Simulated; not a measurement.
**Ti$_{9}$Si$_{16}$ (cell with a defect): density, localisation and related maps**

The calculation's input:

```
crystal:
  lattice:
    - [4.8077378227, 4.1351811257, 4.2795976051]
    - [-4.8077378227, 4.1351811257, -4.2795976051]
    - [-4.8077378227, -4.1351811257, 4.2795976051]
  atoms:
    - { symbol: Ti, position: [0.5, 0.375, 0.375] }
    - { symbol: Ti, position: [0.5, 0.875, 0.875] }
    - { symbol: Ti, position: [0.0, 0.125, 0.625] }
    - { symbol: Ti, position: [0.0, 0.625, 0.125] }
    - { symbol: Ti, position: [0.0, 0.25, 0.25] }
    - { symbol: Ti, position: [0.0, 0.75, 0.75] }
    - { symbol: Ti, position: [0.5, 0.0, 0.5] }
    - { symbol: Ti, position: [0.5, 0.5, 0.0] }
    - { symbol: Si, position: [0.3368244589, 0.9618244589, 0.125] }
    - { symbol: Si, position: [0.3368244589, 0.4618244589, 0.625] }
    - { symbol: Si, position: [0.8368244589, 0.7118244589, 0.375] }
    - { symbol: Si, position: [0.8368244589, 0.2118244589, 0.875] }
    - { symbol: Si, position: [0.6631755411, 0.2881755411, 0.125] }
    - { symbol: Si, position: [0.6631755411, 0.7881755411, 0.625] }
    - { symbol: Si, position: [0.1631755411, 0.0381755411, 0.375] }
    - { symbol: Si, position: [0.1631755411, 0.5381755411, 0.875] }
    - { symbol: Si, position: [0.6631755411, 0.9131755411, 0.25] }
    - { symbol: Si, position: [0.6631755411, 0.4131755411, 0.75] }
    - { symbol: Si, position: [0.1631755411, 0.6631755411, 0.5] }
    - { symbol: Si, position: [0.1631755411, 0.1631755411, 0.0] }
    - { symbol: Si, position: [0.3368244589, 0.5868244589, 0.25] }
    - { symbol: Si, position: [0.3368244589, 0.0868244589, 0.75] }
    - { symbol: Si, position: [0.8368244589, 0.3368244589, 0.5] }
    - { symbol: Si, position: [0.8368244589, 0.8368244589, 0.0] }
    - { symbol: Ti, position: [0.9679385047, 0.0871118101, 0.3857986253] }
basis:
  ecutwfc: 420
  xc_grid: 2
kpoints:
  mp_grid: { grid: [4, 4, 4], shift: [0.5, 0.5, 0.5] }
hamiltonian:
  xc: pbe
scf:
  occupations: { method: gaussian, width: 0.1 }
output:
  forces: true
  stress: false
  eigenvalues: true
  write_density: true
  write_potential: true
  elf: true
  volumetric_format: npy
relax:
  adjacent_minimum: "off"
  f_tol: 0.02
  max_steps: 60
```

Run with:

```sh
dft run input.yaml --threads 4 --pin off --max-ram 10240MiB --backend cpu --events-out ev --progress --plain --runs-dir out
```

The fields are those of the run's last geometry, not of the input's.

Computed without spin polarisation.

Computed with an electronic-structure code, DFT PBE, scalar-relativistic, plane waves, PAW.

The density is the valence pseudo-density of a PAW calculation; it isn't the true density close to the nuclei.

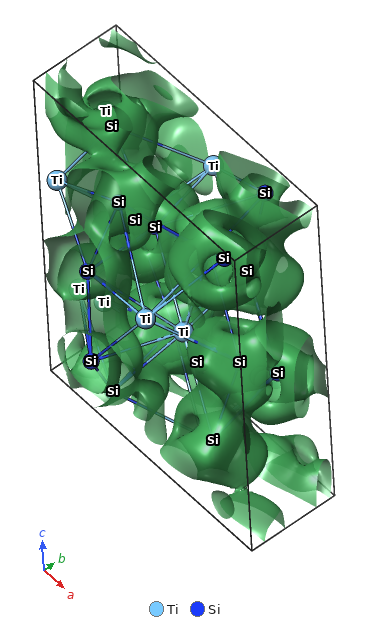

Figure 1. Isosurface of the ELF at 0.6 (green), seen slightly off an axis. Only the valence region is drawn (cores and ρ < 0.01 e/Å³ removed). Sticks mark near contacts.

> Describe the localisation domains.

At this value the surface marks out one network that runs through the whole crystal, counted in one cell of 25 atoms. Any copies at cell faces, edges or corners count once. Profiles from the grid: Si–Si (2.21 Å): the ELF peaks at about 0.85 between the atoms. Ti–Si (2.35 Å): the ELF peaks at about 0.75 in the valence shell of Si, 0.9 Å from its nucleus, and is about 0.40 at the midpoint.

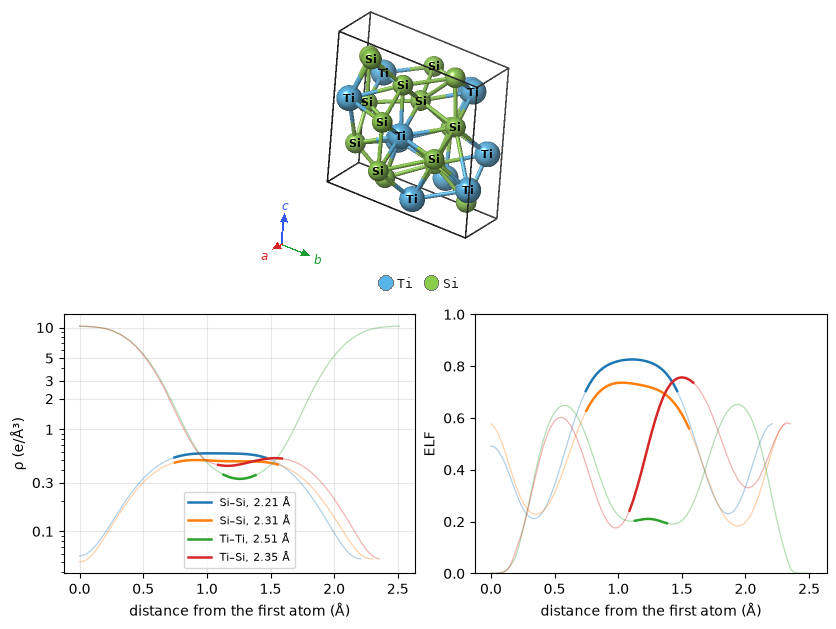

Figure 2. Valence charge density (pseudo) and electron localisation function along straight lines between neighbouring atoms. Thin, pale parts lie inside the atomic spheres. The structure is drawn too.

> What can be read from the curves?

Si–Si (2.21 Å): ρ at the midpoint is about 0.58 e/Å³; the ELF peaks at about 0.85 between the atoms.
Si–Si (2.31 Å): the density is about 0.49 e/Å³ at the midpoint; the ELF peaks at about 0.75 between the atoms.
Ti–Ti (2.51 Å): the density is about 0.33 e/Å³ at the midpoint; the ELF is about 0.20 at the midpoint: no localised pair shows between them.
Ti–Si (2.35 Å): ρ at the midpoint is about 0.44 e/Å³; the ELF peaks at about 0.75 in the valence shell of Si, 0.9 Å from its nucleus, and is about 0.40 at the midpoint.

> Metal or insulator at this level of theory?

It has no gap at the Fermi level in this calculation.

Run time: the PBE relaxation behind this (25 atoms in its input) took 6.3 min on 4 threads of Intel Xeon 6975P-C (Granite Rapids), with a peak memory of 1.8 GiB. The host was shared, and the program was a development build.
